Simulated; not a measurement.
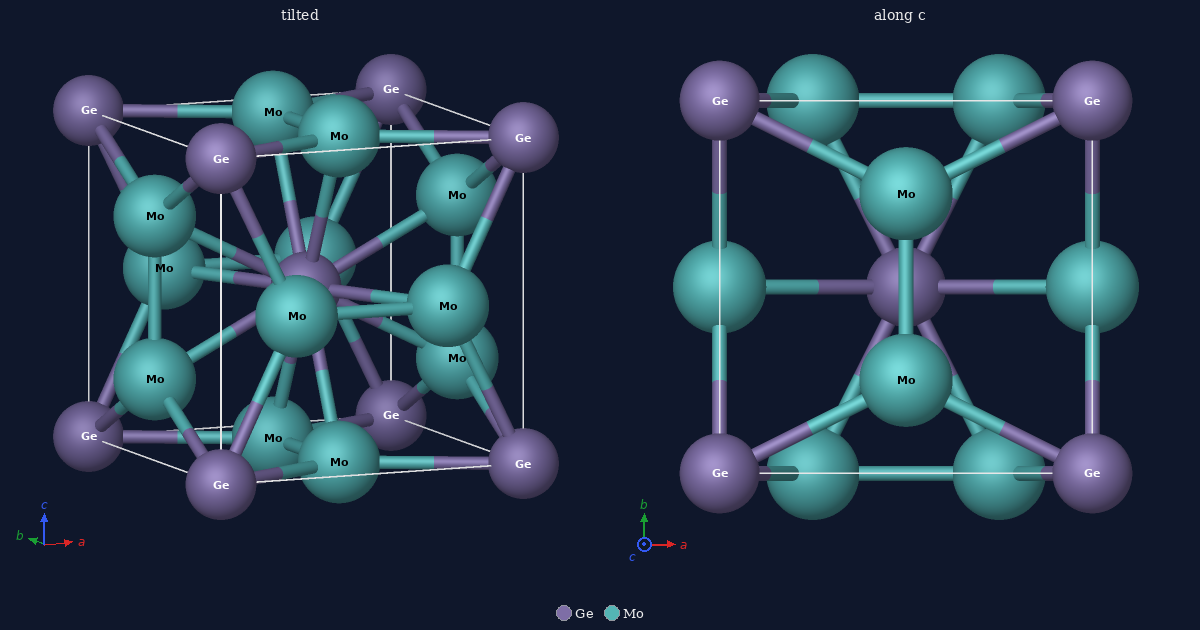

The image is a ball-and-stick drawing of a crystal, viewed slightly off an axis and along the c axis. Lines trace the edges of the conventional unit cell. Cell: a = 4.96 Å, b = 4.96 Å, c = 4.96 Å, α = 90.00°, β = 90.00°, γ = 90.00°.

It goes back to a structure listed in the Materials Project. Earlier steps of the study may have refined or changed the cell and positions. It went into a calculation with the program.

What can be read from this drawing?

Answer. The formula is GeMo$_{3}$. Space group: Pm-3n (No. 223). Lattice: primitive cubic. Type of structure: Cr₃Si (A15) type. In the cell are 2 Ge, 6 Mo, which makes 2 formula units. The neighbours of Ge are twelve Mo at about 2.8 Å. Every Mo atom has four Ge and two Mo (about 2.8 Å to Ge, 2.5 Å to Mo) as neighbours. Not all metal-metal contacts are counted. The bonds build a three-dimensional framework.

All computed values are from DFT PBE, scalar-relativistic, plane waves, PAW. Settings: E_cut = 420 eV, k-grid 8×8×8, Gaussian smearing of 0.1 eV, no spin polarisation.

Does it come out as a metal, or with a gap?

Answer. A metal: bands cross the Fermi level.

How charged are the atoms, by the Bader scheme?

Answer. Ge -0.52 e; Mo +0.17 e.

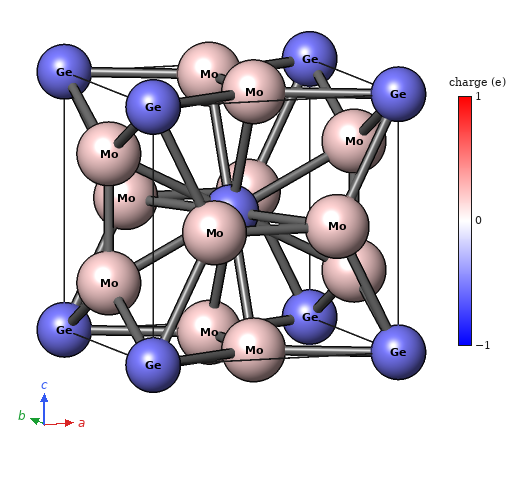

The atoms coloured by those charges. The run's cell of 8 atoms is drawn.

Has the structure come to rest?

Answer. Yes. All forces vanish to within 0.01 eV/Å. The pressure is 0.0 GPa, close to zero.

Timing: a run of the PBE single point behind this (8 atoms in its input) needed 2.5 min (wall time) on one thread of Intel Xeon Platinum 8259CL (Skylake/Cascade Lake), with a peak memory of 0.77 GiB. Launch command: `dft run input.yaml --threads 1 --pin off --max-ram 2560MiB --backend cpu --events-out ev --progress --plain --runs-dir out`. The host was shared with other jobs. The program was a development build.
